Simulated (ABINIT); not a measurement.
# LuC₂: positron calculation (part 2 of 2)

The same run, continued: LuC₂ (I4/mmm, 3 atoms in the cell); Kohn-Sham DFT of a periodic cell, PBEsol, JTH PAW PBE v2.0, no spin polarisation (ABINIT 10.8.3); cutoff 462.59 eV, 7×7×7 k-mesh, fermi-dirac of 0.05 eV. The structure derives from a Materials Project entry.

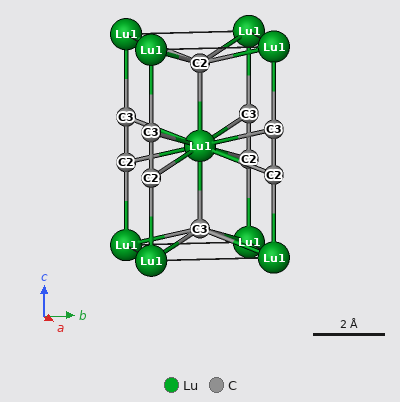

**Figure 1.** The structure (ball-and-stick view of the cell 2 times as large as that of the calculation, set on its symmetry axes, seen slightly off an axis; atoms are numbered from 1 in the order of the input). An atom can appear more than once, as a periodic image.

**Log, continued**
```
 cartesian forces (hartree/bohr) at end:
    1     -0.00000000000000    -0.00000000000000    -0.00000000000000
    2     -0.00000000000000    -0.00000000000000    -0.00148780157320
    3      0.00000000000000     0.00000000000000     0.00148780157320
 frms,max,avg= 7.0135639E-04 1.4878016E-03   0.000E+00  0.000E+00  0.000E+00 h/b

 cartesian forces (eV/Angstrom) at end:
    1     -0.00000000000000    -0.00000000000000    -0.00000000000000
    2     -0.00000000000000    -0.00000000000000    -0.07650583294026
    3      0.00000000000000     0.00000000000000     0.07650583294026
 frms,max,avg= 3.6065196E-02 7.6505833E-02   0.000E+00  0.000E+00  0.000E+00 e/A
 length scales=  1.000000000000  1.000000000000  1.000000000000 bohr
              =  0.529177210544  0.529177210544  0.529177210544 angstroms
 Fermi (or HOMO) energy (hartree) =   0.27796   Average Vxc (hartree)=  -0.41785
 Eigenvalues (hartree) for nkpt=  40  k points:
 kpt#   1, nband= 21, wtk=  0.00292, kpt=  0.0000  0.0000  0.0000 (reduced coord)
  -1.78712   -0.71076   -0.71076   -0.70291   -0.31387    0.04323    0.07276    0.08738
   0.08738    0.09709    0.09927    0.10029    0.10029    0.13910    0.17120    0.17120
   0.25126    0.25126    0.29520    0.36971    0.40382
      occupation numbers for kpt#   1
   2.00000    2.00000    2.00000    2.00000    2.00000    2.00000    2.00000    2.00000
   2.00000    2.00000    2.00000    2.00000    2.00000    2.00000    2.00000    2.00000
   2.00000    2.00000    0.00017    0.00000    0.00000
 prteigrs : prtvol=0 or 1, do not print more k-points.

--- !EnergyTerms
iteration_state     : {dtset: 1, }
comment             : Components of total free energy in Hartree
kinetic             :  2.07552259900348E+01
hartree             :  6.88192329240468E+01
xc                  : -9.74998934710171E+00
Ewald energy        : -1.68424712478506E+02
psp_core            :  1.05858393086107E+01
local_psp           : -1.68804812145730E+02
PAW spherical_terms : -4.22974276012384E+01
internal            : -2.89116643349884E+02
'-kT*entropy'       : -2.37771095859218E-04
total_energy        : -2.89116881120980E+02
total_energy_eV     : -7.86727112241635E+03
...

--- !EnergyTermsDC
iteration_state     : {dtset: 1, }
comment             : '"Double-counting" decomposition of free energy'
band_energy         : -6.13079303128094E+00
Ewald energy        : -1.68424712478506E+02
psp_core            :  1.05858393086107E+01
xc_dc               : -6.69306085384004E+01
PAW spherical_terms : -5.82163687413253E+01
internal            : -2.89116643480902E+02
'-kT*entropy'       : -2.37771095859218E-04
total_energy_dc     : -2.89116881251998E+02
total_energy_dc_eV  : -7.86727112598153E+03
...

--- !EnergyTermsWithPAWCore
iteration_state     : {dtset: 1, }
comment             : 'Components of total free energy, including PAW core contributions'
Total energy        : -1.46350087794985E+04
Total energy DC     : -1.46350087796295E+04
Total energy (eV)   : -3.98238876612256E+05
Total energy DC (eV): -3.98238876615821E+05
...

 Cartesian components of stress tensor (hartree/bohr^3)
  sigma(1 1)=  1.12638427E-04  sigma(3 2)=  0.00000000E+00
  sigma(2 2)=  1.12638427E-04  sigma(3 1)=  0.00000000E+00
  sigma(3 3)=  1.23868032E-04  sigma(2 1)=  0.00000000E+00

-Cartesian components of stress tensor (GPa)         [Pressure= -3.4241E+00 GPa]
- sigma(1 1)=  3.31393693E+00  sigma(3 2)=  0.00000000E+00
- sigma(2 2)=  3.31393693E+00  sigma(3 1)=  0.00000000E+00
- sigma(3 3)=  3.64432331E+00  sigma(2 1)=  0.00000000E+00

================================================================================
== DATASET  2 ==================================================================

--- !DatasetInfo
iteration_state: {dtset: 2, }
dimensions: {natom: 3, nkpt: 1, mband: 1, nsppol: 1, nspinor: 1, nspden: 1, mpw: 432, }
cutoff_energies: {ecut:  17.0, pawecutdg:  34.0, }
electrons: {nelect:   1.00000000E+00, charge:   0.00000000E+00, occopt:   2.00000000E+00, tsmear:   1.00000000E-02, }
meta: {optdriver: 0, ionmov: 0, optcell: 0, iscf: 17, paral_kgb: 0, }
...

 mkfilename : getden/=0, take file _DEN from output of DATASET   1.

 Real(R)+Recip(G) space primitive vectors, cartesian coordinates (Bohr,Bohr^-1):
 R(1)= -3.3692985  3.3692985  5.7238859  G(1)=  0.0000000  0.1483988  0.0873532
 R(2)=  3.3692985 -3.3692985  5.7238859  G(2)=  0.1483988  0.0000000  0.0873532
 R(3)=  3.3692985  3.3692985 -5.7238859  G(3)=  0.1483988  0.1483988  0.0000000
 Unit cell volume ucvol=  2.5991417E+02 bohr^3
 Angles (23,13,12)=  1.26204632E+02  1.26204632E+02  7.95520740E+01 degrees

 Coarse grid specifications (used for wave-functions):

 getcut: wavevector=  0.0000  0.0000  0.0000  ngfft=  30  30  30
         ecut(hartree)=     17.000   => boxcut(ratio)=   2.17066

 Fine grid specifications (used for densities):

 getcut: wavevector=  0.0000  0.0000  0.0000  ngfft=  40  40  40
         ecut(hartree)=     34.000   => boxcut(ratio)=   2.04652

--- Pseudopotential description ------------------------------------------------
- pspini: atom type   1  psp file is ./Lu.GGA_PBE-JTH.xml
 Pseudopotential format is: paw10
 basis_size (lnmax)=  8 (lmn_size= 32), orbitals=   0   0   1   1   2   2   3   3
 Spheres core radius: rc_sph= 2.50723334
 Shapefunction is SIN type: shapef(r)=[sin(pi*r/rshp)/(pi*r/rshp)]**2
 Radius for shape functions =  2.31030136
 Compensation charge density is not taken into account in XC energy/potential

- pspini: atom type   2  psp file is ./C.GGA_PBE-JTH.xml
 Pseudopotential format is: paw10
 basis_size (lnmax)=  4 (lmn_size=  8), orbitals=   0   0   1   1
 Spheres core radius: rc_sph= 1.50736703
 Shapefunction is SIN type: shapef(r)=[sin(pi*r/rshp)/(pi*r/rshp)]**2
 Radius for shape functions =  1.30052589
 Compensation charge density is not taken into account in XC energy/potential

--------------------------------------------------------------------------------

================================================================================

--- !BeginCycle
iteration_state: {dtset: 2, }
solver: {iscf: 17, nstep: 80, nline: 10, wfoptalg: 10, }
tolerances: {toldfe: 1.00E-07, }
...

     iter   Etot(hartree)      deltaE(h)  residm     nres2
 ETOT  1  -289.01541666220    -2.890E+02 3.768E+01 4.384E-01
 ETOT  2  -289.52139888459    -5.060E-01 2.032E+01 1.558E-01
 ETOT  3  -289.53093631512    -9.537E-03 3.247E-02 6.325E-02
 ETOT  4  -289.53101166191    -7.535E-05 2.538E-07 1.276E-03
 ETOT  5  -289.53101818444    -6.523E-06 2.402E-09 4.015E-04
 ETOT  6  -289.53101823178    -4.734E-08 5.182E-12 2.224E-06
 ETOT  7  -289.53101826000    -2.823E-08 1.177E-14 5.320E-07

 At SCF step    7, etot is converged :
  for the second time, diff in etot=  2.823E-08 < toldfe=  1.000E-07

--- !ResultsGS
iteration_state: {dtset: 2, }
comment   : Summary of ground state results
lattice_vectors:
- [ -3.3692985,   3.3692985,   5.7238859, ]
- [  3.3692985,  -3.3692985,   5.7238859, ]
- [  3.3692985,   3.3692985,  -5.7238859, ]
lattice_lengths: [   7.44763,    7.44763,    7.44763, ]
lattice_angles: [126.205, 126.205,  79.552, ] # degrees, (23, 13, 12)
lattice_volume:   2.5991417E+02
convergence: {deltae: -2.823E-08, res2:  5.320E-07, residm:  1.177E-14, diffor:  0.000E+00, }
etotal    :  -2.89531018E+02
entropy   :   0.00000000E+00
fermie    :  -4.14137042E-01
cartesian_stress_tensor: null
pressure_GPa: null
xred      :
- [  0.0000E+00,   0.0000E+00,   0.0000E+00, Lu]
- [  3.9206E-01,   3.9206E-01,   9.8646E-18,  C]
- [  6.0794E-01,   6.0794E-01,   1.5296E-17,  C]
cartesian_forces: null
force_length_stats: {min: null, max: null, mean: null, }
...

 Integrated electronic density in atomic spheres:
 ------------------------------------------------
 Atom  Sphere_radius  Integrated_density
    1        2.50723          0.11321751
    2        1.50737          0.01641030
    3        1.50737          0.01641030

--------------------------------------------------------------------------------
 Results for electron-positron annihilation:

2 computations of positron lifetime have been performed (with different enhancement factors).

########## Lifetime computation 1

 # Zero-positron density limit of Arponen and Pajanne provided by Boronski & Nieminen
   + GGA corrections
   Ref.: Boronski and R.M. Nieminen, Phys. Rev. B 34, 3820 (1986)
         B. Barbiellini, M.J. Puska, T. Torsti and R.M.Nieminen, Phys. Rev. B 51, 7341 (1995)
 # Enhancement factor of Boronski & Nieminen
   Ref.: Boronski and R.M. Nieminen, Phys. Rev. B 34, 3820 (1986)

 Positron lifetime                         (ps)   =  1.75202204E+02
 Positron lifetime with IPM for core elec. (ps)   =  1.75751033E+02
 Annihilation rate                         (ns-1) =  5.70769077E+00
 Annihilation rate with IPM for core elec. (ns-1) =  5.68986698E+00

 Annihilation rate core/valence decomposition:
   Core    contribution to ann.rate          (ns-1) =  1.23745930E-01
   Valence contribution to ann.rate          (ns-1) =  5.58394484E+00
   Core    contribution to ann.rate with IPM (ns-1) =  1.02347824E-01
   Valence contribution to ann.rate with IPM (ns-1) =  5.58751916E+00

 Annihilation rate PAW decomposition:
   Plane-wave contribution to ann.rate          (ns-1) =  5.50247533E+00
   Plane-wave valence contribution to ann.rate  (ns-1) =  5.48791829E+00
   On-site core contribution to ann.rate        (ns-1) =  1.09188894E-01
   On-site valence contribution to ann.rate     (ns-1) =  9.60265443E-02
   Plane-wave contribution to ann.rate with IPM (ns-1) =  5.49929269E+00
   Plane-wave core contrb. to ann.rate with IPM (ns-1) =  8.17358977E-03

########## Lifetime computation 2

 # Zero-positron density limit of Arponen and Pajanne provided by Boronski & Nieminen
   + GGA corrections
   Ref.: Boronski and R.M. Nieminen, Phys. Rev. B 34, 3820 (1986)
         B. Barbiellini, M.J. Puska, T. Torsti and R.M.Nieminen, Phys. Rev. B 51, 7341 (1995)
 # Enhancement factor of Boronski & Nieminen IN THE RPA LIMIT
   Ref.: Boronski and R.M. Nieminen, Phys. Rev. B 34, 3820 (1986)

 Positron lifetime                         (ps)   =  1.61088450E+02
 Positron lifetime with IPM for core elec. (ps)   =  1.61542230E+02
 Annihilation rate                         (ns-1) =  6.20776971E+00
 Annihilation rate with IPM for core elec. (ns-1) =  6.19033177E+00

 Annihilation rate core/valence decomposition:
   Core    contribution to ann.rate          (ns-1) =  1.23739047E-01
   Valence contribution to ann.rate          (ns-1) =  6.08403066E+00
   Core    contribution to ann.rate with IPM (ns-1) =  1.02347824E-01
   Valence contribution to ann.rate with IPM (ns-1) =  6.08798395E+00

 Annihilation rate PAW decomposition:
   Plane-wave contribution to ann.rate          (ns-1) =  6.00285760E+00
   Plane-wave valence contribution to ann.rate  (ns-1) =  5.98831403E+00
   On-site core contribution to ann.rate        (ns-1) =  1.09195481E-01
   On-site valence contribution to ann.rate     (ns-1) =  9.57166338E-02
   Plane-wave contribution to ann.rate with IPM (ns-1) =  6.00006478E+00
   Plane-wave core contrb. to ann.rate with IPM (ns-1) =  8.17358977E-03

      (*) IPM=Independent particle Model

================================================================================

 ----iterations are completed or convergence reached----

 Mean square residual over all n,k,spin=   11.768E-15; max=  11.768E-15
 reduced coordinates (array xred) for    3 atoms
       0.000000000000      0.000000000000      0.000000000000
       0.392063000000      0.392063000000      0.000000000000
       0.607937000000      0.607937000000      0.000000000000
 rms dE/dt=  0.0000E+00; max dE/dt=  0.0000E+00; dE/dt below (all hartree)
    1       0.000000000000      0.000000000000      0.000000000000
    2       0.000000000000      0.000000000000      0.000000000000
    3       0.000000000000      0.000000000000      0.000000000000

 cartesian coordinates (angstrom) at end:
    1      0.00000000000000     0.00000000000000     0.00000000000000
    2      0.00000000000000    -0.00000000000000     2.37507844770000
    3      0.00000000000000    -0.00000000000000     3.68282155230000
 length scales=  1.000000000000  1.000000000000  1.000000000000 bohr
              =  0.529177210544  0.529177210544  0.529177210544 angstroms
 Fermi (or HOMO) energy (hartree) =  -0.41414   Average Vxc (hartree)=  -0.31514
 Eigenvalues (hartree) for nkpt=   1  k points:
 kpt#   1, nband=  1, wtk=  1.00000, kpt=  0.0000  0.0000  0.0000 (reduced coord)
  -0.41414

--- !EnergyTerms
iteration_state     : {dtset: 2, }
comment             : Components of total free energy in Hartree
kinetic             :  1.12107016152086E-01
local_psp           : -1.06196282911779E+00
PAW spherical_terms :  8.78130940919196E-03
positronic          : -9.41074503556538E-01
electronic          : -2.89116881251998E+02
electron_positron_interaction:  5.26844338864239E-01
total_energy        : -2.89531111416690E+02
total_energy_eV     : -7.87854290298771E+03
...

--- !EnergyTermsDC
iteration_state     : {dtset: 2, }
comment             : '"Double-counting" decomposition of free energy'
band_energy         : -4.14137042137207E-01
PAW spherical_terms :  0.00000000000000E+00
electron_positron_dc: -5.26844304734027E-01
positronic          : -9.40981346871242E-01
electronic          : -2.89116881251998E+02
electron_positron_interaction:  5.26844338864239E-01
total_energy_dc     : -2.89531018260005E+02
total_energy_dc_eV  : -7.87854036806516E+03
...

== END DATASET(S) ==============================================================
================================================================================

 -outvars: echo values of variables after computation  --------
            acell      1.0000000000E+00  1.0000000000E+00  1.0000000000E+00 Bohr
           etotal1    -2.8911688125E+02
           etotal2    -2.8953101826E+02
            fcart1    -1.5809046302E-19 -8.5810318191E-20 -0.0000000000E+00
                      -1.7207021713E-19 -9.9790072302E-20 -1.4878015732E-03
                       3.3016068016E-19  1.8560039049E-19  1.4878015732E-03
            fcart2     9.9999999999E+99  9.9999999999E+99  9.9999999999E+99
                       9.9999999999E+99  9.9999999999E+99  9.9999999999E+99
                       9.9999999999E+99  9.9999999999E+99  9.9999999999E+99
            rprim     -3.3692985345E+00  3.3692985345E+00  5.7238859491E+00
                       3.3692985345E+00 -3.3692985345E+00  5.7238859491E+00
                       3.3692985345E+00  3.3692985345E+00 -5.7238859491E+00
           strten1     1.1263842694E-04  1.1263842694E-04  1.2386803175E-04
                       0.0000000000E+00  0.0000000000E+00  0.0000000000E+00
           strten2     9.9999999999E+99  9.9999999999E+99  9.9999999999E+99
                       9.9999999999E+99  9.9999999999E+99  9.9999999999E+99
           xangst      0.0000000000E+00  0.0000000000E+00  0.0000000000E+00
                       5.7093842592E-17 -2.1917423919E-17  2.3750784477E+00
                       8.6740768773E-17 -3.2195845026E-17  3.6828215523E+00
             xred      0.0000000000E+00  0.0000000000E+00  0.0000000000E+00
                       3.9206300000E-01  3.9206300000E-01  9.8646345375E-18
                       6.0793700000E-01  6.0793700000E-01  1.5296205780E-17
 Calculation completed.
```

This output came from the following input.

**The input**
```
# Datasets
ndtset 2

# Pseudopotentials
pp_dirpath "./"
pseudos "Lu.GGA_PBE-JTH.xml, C.GGA_PBE-JTH.xml"

# Structure
structure "poscar:POSCAR"
natom 3

# Plane-wave basis
ecut 462.593566 eV
pawecutdg 34.0
pawovlp 30

# Exchange and correlation
ixc -116133

# SCF cycle
nstep 80
npulayit 2

# Output
iomode 3
prteig 0
prtebands 0
prtwf 0

# Dataset 1: electrons
kptopt1 1
ngkpt1 7 7 7
nshiftk1 1
shiftk1 0.0 0.0 0.0
nband1 21
occopt1 3
tsmear1 0.00183747
tolvrs1 1.0e-10
prtden1 1

# Dataset 2: positron in the electrons' density
positron2 1
ixcpositron2 3
getden2 1
kptopt2 0
nkpt2 1
kpt2 0.0 0.0 0.0
nband2 1
occopt2 2
occ2 1.0
posocc2 1.0
toldfe2 1.0e-7
nline2 10
nnsclo2 2
optforces2 0
optstress2 0
prtden2 0
```

**File POSCAR**
```
LuC2
1.0
   -1.7829560000      1.7829560000      3.0289500000
    1.7829560000     -1.7829560000      3.0289500000
    1.7829560000      1.7829560000     -3.0289500000
Lu C
1 2
Direct
    0.0000000000      0.0000000000      0.0000000000  Lu
    0.3920630000      0.3920630000      0.0000000000  C
    0.6079370000      0.6079370000      0.0000000000  C
```

Launched with:
```bash
abinit run.abi > log 2>&1
```

**Summary**

| quantity | value |
| --- | --- |
| outcome | converged |
| space group (tolerance 0.01 Å) | I4/mmm (139) |
| electrons treated | 33 |
| free energy | −7867.2711 eV |
| positron lifetime (one of the program's estimates) | 161.1 ps |
| gap on the k-point mesh | none (metallic) |
| pressure | −3.42 GPa |
| largest force (length of the vector) | 0.077 eV/Å |
| hardware | 1 thread of Arm Neoverse V1, 112 GiB of memory available, shared host |
| wall time | 2.2 min |
| peak memory | 0.12 GiB |

**Remarks**

Settings noted for this run: npulayit set to 2. Points of doubt noted for this run: cutoff too low for stress; PAW basis incomplete for positron; PAW spheres overlap.
